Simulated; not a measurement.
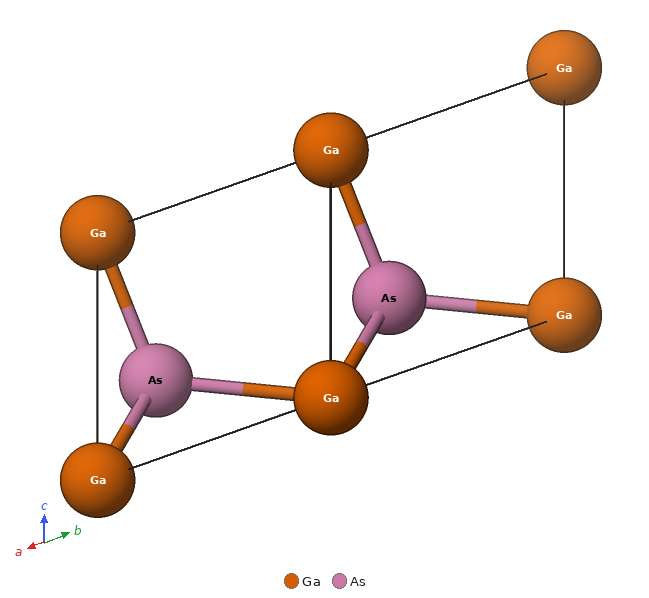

A ball-and-stick rendering, viewed along [110]. Thin lines show the conventional unit cell, with boundary atoms drawn in all their periodic places.

Lattice: a = 7.04 Å, b = 4.06 Å, c = 4.06 Å, α = 90.00°, β = 125.26°, γ = 90.00°.

The bonds drawn are As–Ga up to 2.85 Å (cut-off distances).

The composition is GaAs.

**Give the crystal system and centring.**

Base-centred monoclinic.

**Which atoms are bonded to As?**

Each As has four Ga in a distorted tetrahedral arrangement at about 2.3 to 2.7 Å.

**Does the bonding give isolated units, chains, sheets or a framework?**

The bonds build a three-dimensional framework.

Origin of the cell: a structure as deposited in the Crystallography Open Database. The cell was then strained or its atoms displaced on purpose. The program was used for an electronic-structure calculation on it.

At this level of theory the cell isn't at rest (force components up to 1.7 eV/Å), so its distances can differ from those at equilibrium, the more so the softer the solid.

The PBE single point behind this (2 atoms in its input) took 16 s of wall time on 2 threads of Intel Xeon at 2.5 GHz (Skylake/Cascade Lake), with a peak memory of 0.56 GiB. The host was shared with other jobs. The program was a development build.
